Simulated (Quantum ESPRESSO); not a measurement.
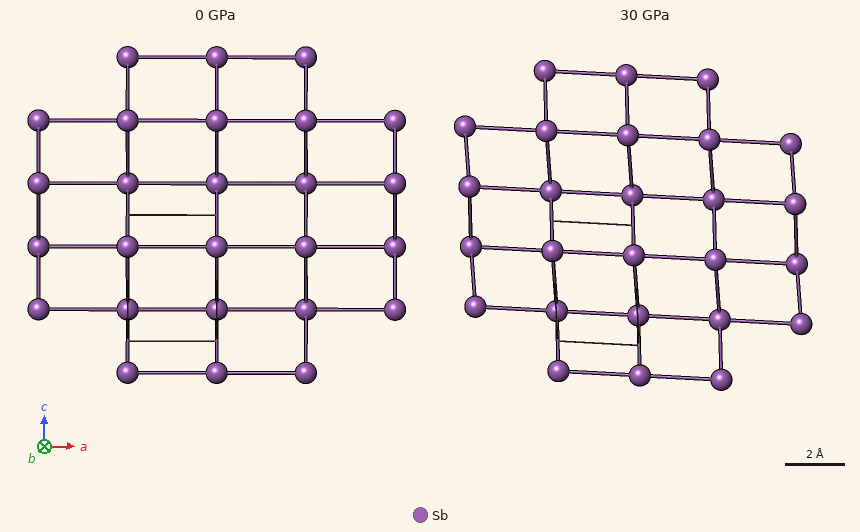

A crystal of Sb (set up in P2_1/m), relaxed (cell and atoms) at several target pressures. The picture shows the first and the last member. The picture is a ball-and-stick view of the cell of the calculation, repeated 2 × 1 × 2 with one cell outlined, seen along the b axis.

Computed with Quantum ESPRESSO 7.5: PBEsol, GBRV 1.5 PBEsol. Set-up: plane-wave cutoff 707.5 eV; k-point mesh 8 × 5 × 5; occupations fermi-dirac; smearing width 0.05 eV; no spin polarisation.

| pressure (GPa) | volume (Å³/atom) | a (Å) | b (Å) | c (Å) |
| --- | --- | --- | --- | --- |
| 0 | 28.681 | 3.060 | 4.328 | 4.330 |
| 2 | 27.870 | 3.032 | 4.286 | 4.290 |
| 5 | 26.858 | 2.994 | 4.235 | 4.236 |
| 10 | 25.451 | 2.932 | 4.261 | 4.079 |
| 20 | ? | ? | ? | ? |
| 30 | 21.974 | 2.802 | 3.820 | 4.129 |

One row is withheld. What does the calculation give there?

Murnaghan's form V = V₀(1 + B′P/B₀)^(−1/B′), with V₀ = 28.681 Å³ from the row at zero pressure, fits the other rows with B₀ = 67.1 GPa and B′ = 3.61 (largest miss 0.010 Å³). At 20 GPa it gives 28.681 × (1 + 3.61 × 20/67.1)^(−1/3.61) = 23.427 Å³ per atom. The calculation gives 23.374 Å³/atom (a = 2.860 Å, b = 3.935 Å, c = 4.174 Å). The estimate is 0.053 Å³/atom too high. From the first member to the last: Sb–Sb 3.060 → 2.802 Å.

The whole series:

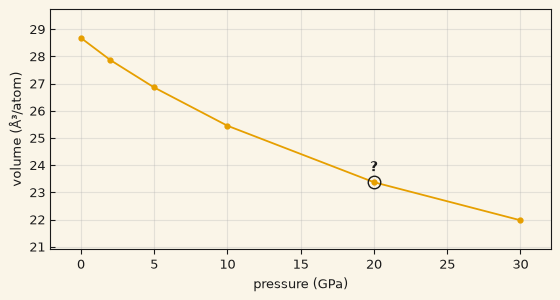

Whether another phase lies lower wasn't checked.

Time and hardware: 6 timed runs behind this (PBEsol cell relaxation; inputs of 2 atoms) took 5.1 to 12 min of wall time each (median 6.4 min), on 2 MPI ranks of Arm Neoverse V2. Launch command: `OMP_NUM_THREADS=1 mpirun -n 2 pw.x -nk 2 -in pw.in > pw.out`. The hosts were shared with other jobs.
